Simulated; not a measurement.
**Ta₃₆N₁₇ (charge +2): single-point calculation (part 2 of 2)**

Ta₃₆N₁₇ (defect cell, 53 atoms in the cell, total charge +2); DFT PBE, scalar-relativistic, plane waves, PAW, spin-polarised; cutoff 420 eV, 3×3×1 k-mesh, Gaussian smearing of 0.05 eV, collinear spins. The structure derives from a Materials Project entry.

**Output, continued**
```
  k-point 0 ↑: bands = ["-49.2811", "-49.2594", "-49.2558", "-49.2557", "-49.2424", "-49.2422", "-49.2318", "-49.2305", "-49.2204", "-49.2168", ... 122 levels left out ..., "-15.3698", "-15.3478", "-15.3266", "-15.3265", "-15.2787", "-15.2727", "-15.2727", "-15.1416", "-15.1412", "-15.1139", "-15.0986", "-15.0985", "2.0720", "2.3249", "2.6319", "2.6768", "2.6852", "2.6857", "2.7030", "2.7036", "2.7497", "2.7694", "2.7697", "2.7825", "2.7829", "2.9019", "2.9284", "2.9441", "3.0126",
      "10.5083", "11.1477", "11.1766", "11.1927", "11.1928", "11.2128", "11.2424", "11.2426", "11.3817", "11.4037", "11.4038", "11.5129", "11.5920", "11.5921", "11.8343", "11.8345", "11.9148", "11.9152", "12.1660", "12.1661", "12.4403", "12.4405", "12.5925", "12.6144", "12.6296", "12.6298", "12.6578", "12.6581", "12.6961", "12.7182", "12.7183", "12.8156", "12.8157", "13.0343", "13.1047", "13.1795", "13.1804", "13.1844", "13.1971", "13.2372",
      "13.2372", "13.2790", "13.2800", "13.2920", "13.2926", "13.3573", "13.3988", "13.3989", "13.4042", "13.4044", "13.4656", "14.0883", "15.3195", "15.3508", "15.3757", "15.3761", "15.4280", "15.4281", "15.7657", "15.9898", "15.9900", "16.0000", "16.0826", "16.0827", "16.1232", "16.1295", "16.3472", "16.4190", "16.4193", "16.4740", "16.4982", "16.5235", "16.5237", "16.5395", "16.5787", "16.5788", "16.7122", "16.7124", "16.7242", "16.7420",
      "16.7421", "16.8153", "16.8424", "16.8426", "17.0148", "17.0168", "17.0650", "17.4028", "17.4033", "17.5169", "17.5607", "17.5608", "17.5823", "17.5828", "17.6428", "17.6546", "17.6556", "17.6559", "17.7124", "17.7129", "17.7251", "17.7257", "18.2672", "18.3819", "18.3821", "18.4576", "18.5726", "18.5741", "18.8434", "19.2684", "19.2687", "19.5850", "19.5855", "19.7180", "19.7220", "19.7628", "19.7636", "19.8410", "19.8415", "19.9887",
      "20.0060", "20.0062", "20.0197", "20.0294", "20.0630", "20.0635", "20.1192", "20.1949", "20.1957", "20.1981", "20.1983", "20.2298", "20.2620", "20.2821", "20.2824", "20.4971", "20.4975", "20.5133", "20.6500", "20.6504", "20.7812", "20.7815", "21.0226", "21.0235", "21.0722", "21.0726", "21.1213", "21.1817", "21.3043", "21.3047", "21.4394", "21.4623", "21.4625", "21.4977", "21.5462", "21.5472", "21.7053", "21.7247", "21.7252", "21.7280",
      "21.7402", "21.7406", "21.7487", "21.7883", "21.8138", "21.8141", "21.8298", "21.8307", "21.8369", "21.9304", "21.9373"]
  k-point 1 ↑: bands = ["-49.2776", "-49.2664", "-49.2560", "-49.2516", "-49.2448", "-49.2423", "-49.2298", "-49.2280", "-49.2210", "-49.2208", ... 122 levels left out ..., "-15.3665", "-15.3376", "-15.3256", "-15.3223", "-15.2927", "-15.2834", "-15.2728", "-15.1619", "-15.1455", "-15.1132", "-15.1069", "-15.0984", "2.1884", "2.3913", "2.4530", "2.5822", "2.6017", "2.6309", "2.7111", "2.7621", "2.7757", "2.7971", "2.8014", "2.8721", "2.8789", "2.8827", "2.8938", "2.9282", "2.9707",
      "10.8287", "11.0009", "11.1679", "11.2377", "11.2514", "11.3953", "11.3978", "11.4121", "11.4526", "11.4885", "11.5295", "11.5368", "11.5465", "11.6719", "11.7341", "11.8146", "11.8939", "12.0556", "12.1409", "12.3163", "12.3308", "12.3693", "12.4507", "12.4533", "12.5201", "12.6101", "12.6110", "12.7477", "12.7803", "12.7963", "12.8084", "12.8155", "12.9234", "12.9310", "12.9635", "12.9689", "12.9909", "12.9972", "13.0146", "13.0643",
      "13.0901", "13.1131", "13.1178", "13.1463", "13.1515", "13.1778", "13.2369", "13.3001", "13.3319", "13.3759", "13.4312", "14.7852", "15.0249", "15.4006", "15.4111", "15.5089", "15.7207", "15.7794", "15.8372", "15.8730", "15.8974", "15.9718", "16.1487", "16.1918", "16.2887", "16.3483", "16.3558", "16.4791", "16.5137", "16.5184", "16.5765", "16.6056", "16.6177", "16.6897", "16.6926", "16.7162", "16.7943", "16.8189", "16.8479", "16.8899",
      "16.9013", "16.9641", "16.9747", "17.0127", "17.0917", "17.0919", "17.1381", "17.2213", "17.2428", "17.3610", "17.3721", "17.4543", "17.4558", "17.4939", "17.5244", "17.5530", "17.5863", "17.6255", "17.6507", "17.7344", "17.7567", "17.8117", "17.9117", "17.9358", "18.0937", "18.3514", "18.5880", "18.6139", "18.6713", "18.7892", "18.7946", "18.9415", "18.9828", "19.2728", "19.3681", "19.3980", "19.4336", "19.4968", "19.5234", "19.5504",
      "19.6148", "19.6820", "19.8174", "19.8916", "20.1837", "20.2516", "20.2927", "20.3456", "20.3991", "20.4063", "20.4786", "20.4822", "20.5201", "20.5610", "20.6366", "20.6466", "20.6809", "20.7049", "20.8147", "20.8448", "20.8876", "20.9219", "20.9260", "21.0838", "21.1178", "21.1527", "21.1825", "21.2027", "21.2332", "21.2771", "21.3213", "21.3871", "21.4196", "21.4299", "21.4642", "21.5008", "21.5470", "21.5668", "21.6316", "21.7211",
      "21.7779", "21.7800", "21.7940", "21.9950", "22.0224", "22.0922", "22.1008", "22.1203", "22.1435", "22.1488", "22.2488"]
  k-point 2 ↑: bands = ["-49.2775", "-49.2664", "-49.2559", "-49.2516", "-49.2449", "-49.2422", "-49.2298", "-49.2279", "-49.2210", "-49.2208", ... 122 levels left out ..., "-15.3663", "-15.3378", "-15.3253", "-15.3224", "-15.2928", "-15.2833", "-15.2728", "-15.1616", "-15.1458", "-15.1132", "-15.1068", "-15.0984", "2.1884", "2.3914", "2.4530", "2.5820", "2.6017", "2.6310", "2.7111", "2.7622", "2.7758", "2.7973", "2.8014", "2.8721", "2.8789", "2.8827", "2.8938", "2.9282", "2.9707",
      "10.8287", "11.0009", "11.1679", "11.2377", "11.2514", "11.3953", "11.3976", "11.4121", "11.4527", "11.4885", "11.5294", "11.5366", "11.5465", "11.6720", "11.7344", "11.8147", "11.8939", "12.0555", "12.1408", "12.3163", "12.3307", "12.3693", "12.4509", "12.4534", "12.5201", "12.6100", "12.6111", "12.7476", "12.7801", "12.7963", "12.8084", "12.8156", "12.9236", "12.9309", "12.9634", "12.9689", "12.9910", "12.9973", "13.0146", "13.0644",
      "13.0899", "13.1133", "13.1177", "13.1463", "13.1514", "13.1778", "13.2372", "13.3005", "13.3315", "13.3759", "13.4312", "14.7853", "15.0250", "15.4007", "15.4111", "15.5091", "15.7204", "15.7792", "15.8372", "15.8730", "15.8975", "15.9719", "16.1486", "16.1916", "16.2887", "16.3482", "16.3560", "16.4791", "16.5136", "16.5186", "16.5766", "16.6053", "16.6176", "16.6896", "16.6926", "16.7163", "16.7941", "16.8188", "16.8479", "16.8901",
      "16.9013", "16.9639", "16.9747", "17.0126", "17.0917", "17.0922", "17.1379", "17.2211", "17.2429", "17.3607", "17.3720", "17.4547", "17.4553", "17.4939", "17.5244", "17.5530", "17.5862", "17.6255", "17.6509", "17.7345", "17.7568", "17.8118", "17.9115", "17.9360", "18.0934", "18.3506", "18.5890", "18.6143", "18.6713", "18.7891", "18.7953", "18.9420", "18.9833", "19.2725", "19.3682", "19.3975", "19.4337", "19.4960", "19.5233", "19.5504",
      "19.6143", "19.6821", "19.8182", "19.8920", "20.1838", "20.2514", "20.2929", "20.3453", "20.3986", "20.4062", "20.4784", "20.4822", "20.5198", "20.5606", "20.6362", "20.6469", "20.6808", "20.7050", "20.8148", "20.8445", "20.8873", "20.9217", "20.9258", "21.0841", "21.1180", "21.1527", "21.1827", "21.2029", "21.2333", "21.2771", "21.3211", "21.3874", "21.4198", "21.4303", "21.4645", "21.5007", "21.5469", "21.5671", "21.6317", "21.7212",
      "21.7773", "21.7798", "21.7937", "21.9947", "22.0226", "22.0924", "22.1009", "22.1203", "22.1436", "22.1492", "22.2490"]
  k-point 4 ↓: bands = ["-49.2776", "-49.2663", "-49.2561", "-49.2516", "-49.2447", "-49.2423", "-49.2298", "-49.2280", "-49.2210", "-49.2208", ... 122 levels left out ..., "-15.3664", "-15.3377", "-15.3255", "-15.3223", "-15.2928", "-15.2834", "-15.2727", "-15.1619", "-15.1456", "-15.1133", "-15.1069", "-15.0984", "2.1884", "2.3913", "2.4530", "2.5821", "2.6017", "2.6310", "2.7111", "2.7622", "2.7757", "2.7972", "2.8014", "2.8721", "2.8789", "2.8828", "2.8938", "2.9282", "2.9707",
      "10.8286", "11.0008", "11.1679", "11.2377", "11.2513", "11.3953", "11.3977", "11.4120", "11.4525", "11.4885", "11.5294", "11.5368", "11.5466", "11.6719", "11.7343", "11.8146", "11.8940", "12.0556", "12.1408", "12.3165", "12.3306", "12.3693", "12.4506", "12.4534", "12.5201", "12.6102", "12.6111", "12.7479", "12.7802", "12.7965", "12.8083", "12.8156", "12.9235", "12.9309", "12.9635", "12.9691", "12.9910", "12.9972", "13.0147", "13.0643",
      "13.0902", "13.1132", "13.1177", "13.1463", "13.1514", "13.1778", "13.2368", "13.3001", "13.3319", "13.3758", "13.4311", "14.7852", "15.0250", "15.4006", "15.4111", "15.5089", "15.7207", "15.7793", "15.8372", "15.8730", "15.8974", "15.9719", "16.1487", "16.1918", "16.2887", "16.3484", "16.3559", "16.4788", "16.5136", "16.5184", "16.5765", "16.6055", "16.6177", "16.6896", "16.6927", "16.7164", "16.7941", "16.8187", "16.8478", "16.8901",
      "16.9015", "16.9639", "16.9747", "17.0125", "17.0918", "17.0921", "17.1379", "17.2212", "17.2427", "17.3608", "17.3722", "17.4547", "17.4553", "17.4939", "17.5246", "17.5526", "17.5860", "17.6254", "17.6509", "17.7347", "17.7569", "17.8115", "17.9120", "17.9357", "18.0935", "18.3510", "18.5887", "18.6141", "18.6714", "18.7889", "18.7950", "18.9417", "18.9831", "19.2729", "19.3679", "19.3980", "19.4339", "19.4968", "19.5232", "19.5504",
      "19.6145", "19.6824", "19.8181", "19.8915", "20.1837", "20.2515", "20.2928", "20.3452", "20.3990", "20.4058", "20.4789", "20.4824", "20.5198", "20.5608", "20.6362", "20.6469", "20.6808", "20.7050", "20.8146", "20.8448", "20.8872", "20.9214", "20.9261", "21.0841", "21.1180", "21.1526", "21.1827", "21.2030", "21.2333", "21.2771", "21.3212", "21.3874", "21.4196", "21.4299", "21.4644", "21.5006", "21.5473", "21.5667", "21.6318", "21.7211",
      "21.7777", "21.7796", "21.7940", "21.9952", "22.0222", "22.0922", "22.1006", "22.1205", "22.1435", "22.1491", "22.2488"]
--- Löwdin populations: 53 sites ---
  site symbol       q [e]    m [muB]
     0     Ta     12.5152     0.0000
     1     Ta     12.6090    -0.0000
     2     Ta     12.5050     0.0000
     3     Ta     12.5030     0.0000
     4     Ta     12.5051     0.0000
     5     Ta     12.5030     0.0000
     6     Ta     12.5026    -0.0000
     7     Ta     12.5035     0.0000
     8     Ta     12.5028    -0.0000
     9     Ta     12.5034     0.0000
    10     Ta     12.5050     0.0000
    11     Ta     12.5030     0.0000
    12     Ta     12.5152     0.0000
    13     Ta     12.6089    -0.0000
    14     Ta     12.5024    -0.0000
    15     Ta     12.5035    -0.0000
    16     Ta     12.5152     0.0000
    17     Ta     12.6089    -0.0000
    18     Ta     12.6090    -0.0000
    19     Ta     12.5153     0.0000
    20     Ta     12.5035     0.0000
    21     Ta     12.5026    -0.0000
    22     Ta     12.6089    -0.0000
    23     Ta     12.5154     0.0000
    24     Ta     12.5030     0.0000
    25     Ta     12.5051     0.0000
    26     Ta     12.5035     0.0000
    27     Ta     12.5024    -0.0000
    28     Ta     12.5034     0.0000
    29     Ta     12.5027    -0.0000
    30     Ta     12.5032     0.0000
    31     Ta     12.5049     0.0000
    32     Ta     12.5029     0.0000
    33     Ta     12.5049     0.0000
    34     Ta     12.6089    -0.0000
    35     Ta     12.5151     0.0000
    36      N      5.6425    -0.0000
    37      N      5.6615     0.0000
    38      N      5.6727     0.0000
    39      N      5.6615     0.0000
    40      N      5.6726     0.0000
    41      N      5.6616     0.0000
    42      N      5.6724     0.0000
    43      N      5.6615     0.0000
    44      N      5.6724     0.0000
    45      N      5.6746     0.0000
    46      N      5.6734     0.0000
    47      N      5.6615     0.0000
    48      N      5.6726     0.0000
    49      N      5.6745     0.0000
    50      N      5.6735     0.0000
    51      N      5.6616     0.0000
    52      N      5.6725     0.0000
  spilling = 0.006947 (of n_electrons = 551.000000)
--- Bader charges: 53 sites ---
  site symbol  charge [e]  shift [e]    m [muB]
     0     Ta      0.9334     0.0006     0.0000
     1     Ta      0.6373     0.0006     0.0000
     2     Ta      0.9680     0.0006     0.0000
     3     Ta      0.9839     0.0005     0.0000
     4     Ta      0.9677     0.0006     0.0000
     5     Ta      0.9836     0.0005     0.0000
     6     Ta      0.9185     0.0006     0.0000
     7     Ta      0.9479     0.0006     0.0000
     8     Ta      0.9184     0.0006     0.0000
     9     Ta      0.9479     0.0006     0.0000
    10     Ta      0.9679     0.0006     0.0000
    11     Ta      0.9834     0.0005     0.0000
    12     Ta      0.9319     0.0006     0.0000
    13     Ta      0.6390     0.0006     0.0000
    14     Ta      0.9181     0.0006     0.0000
    15     Ta      0.9483     0.0006     0.0000
    16     Ta      0.9327     0.0006     0.0000
    17     Ta      0.6384     0.0006     0.0000
    18     Ta      0.6386     0.0006     0.0000
    19     Ta      0.9326     0.0006     0.0000
    20     Ta      0.9479     0.0006     0.0000
    21     Ta      0.9181     0.0006     0.0000
    22     Ta      0.6384     0.0006     0.0000
    23     Ta      0.9326     0.0006     0.0000
    24     Ta      0.9838     0.0005     0.0000
    25     Ta      0.9682     0.0006     0.0000
    26     Ta      0.9471     0.0006     0.0000
    27     Ta      0.9194     0.0006     0.0000
    28     Ta      0.9479     0.0006     0.0000
    29     Ta      0.9184     0.0006     0.0000
    30     Ta      0.9840     0.0005     0.0000
    31     Ta      0.9676     0.0006     0.0000
    32     Ta      0.9839     0.0005     0.0000
    33     Ta      0.9677     0.0006     0.0000
    34     Ta      0.6388     0.0006     0.0000
    35     Ta      0.9324     0.0006     0.0000
    36      N     -1.7974     0.0007     0.0000
    37      N     -1.7875     0.0012     0.0000
    38      N     -1.7817     0.0013     0.0000
    39      N     -1.7876     0.0012     0.0000
    40      N     -1.7818     0.0013     0.0000
    41      N     -1.7875     0.0012     0.0000
    42      N     -1.7820     0.0013     0.0000
    43      N     -1.7876     0.0012     0.0000
    44      N     -1.7820     0.0012     0.0000
    45      N     -1.7795     0.0015     0.0000
    46      N     -1.7805     0.0013     0.0000
    47      N     -1.7875     0.0012     0.0000
    48      N     -1.7819     0.0013     0.0000
    49      N     -1.7795     0.0015     0.0000
    50      N     -1.7804     0.0013     0.0000
    51      N     -1.7874     0.0012     0.0000
    52      N     -1.7819     0.0013     0.0000
  estimated error of the sums over rays = 6.9e-4 e
```

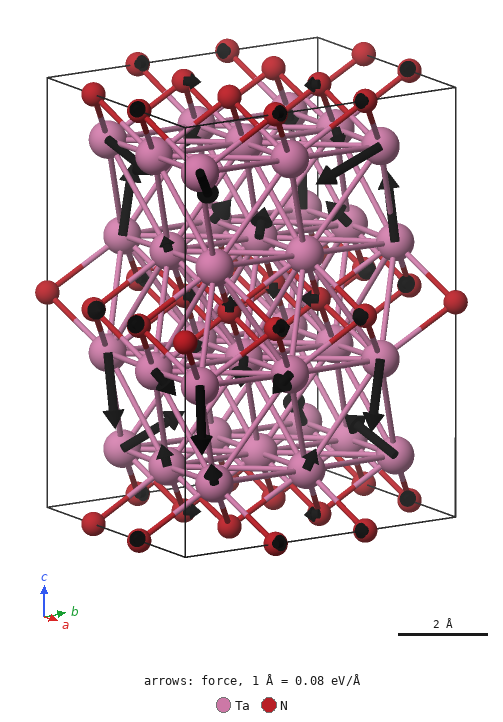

Figure 1. Forces on the atoms as black arrows (ball-and-stick view of the cell of the calculation, seen slightly off an axis); the smallest are left out. The largest act on Ta1, Ta18 (0.14 eV/Å); Ta13, Ta14, Ta17, Ta19, Ta20, Ta23 and 3 more (0.13 eV/Å); Ta2 (0.12 eV/Å); Ta9, Ta28 (0.07 eV/Å), among others. Atoms are counted from 1 in the order of the input and aren't labelled in the picture. 

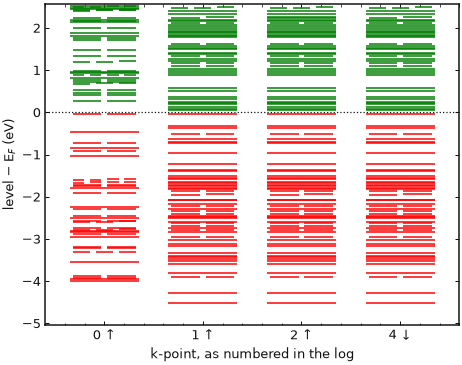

Figure 2. Kohn–Sham levels near the Fermi level (dotted) at the few k-points that the log prints; levels within 0.02 eV of each other stand side by side. The system is metallic on the full mesh.

**Key numbers**

| quantity | value |
| --- | --- |
| outcome | converged |
| electrons treated | 551 |
| free energy | −364169.4354 eV |
| Fermi energy | 19.309 eV |
| gap on the k-point mesh | none (metallic) |
| net moment of the cell | 0.00 μB |
| integrated absolute moment | 0.00 μB |
| largest force (length of the vector) | 0.139 eV/Å |
| hardware | 8 threads of Arm Neoverse V2, 24 GiB of memory available, shared host |
| wall time | 3.3 min (CPU time 25 min) |
| peak memory | 8.5 GiB |

The program warns: starting moments were lost or changed. The cell is charged and computed with a neutralising background, so its energy and pressure depend on the cell and aren't those of a real crystal. Spin–orbit coupling is left out, which matters for Ta. The k-point mesh may be coarse for a cell of this size, so the results may not be converged.
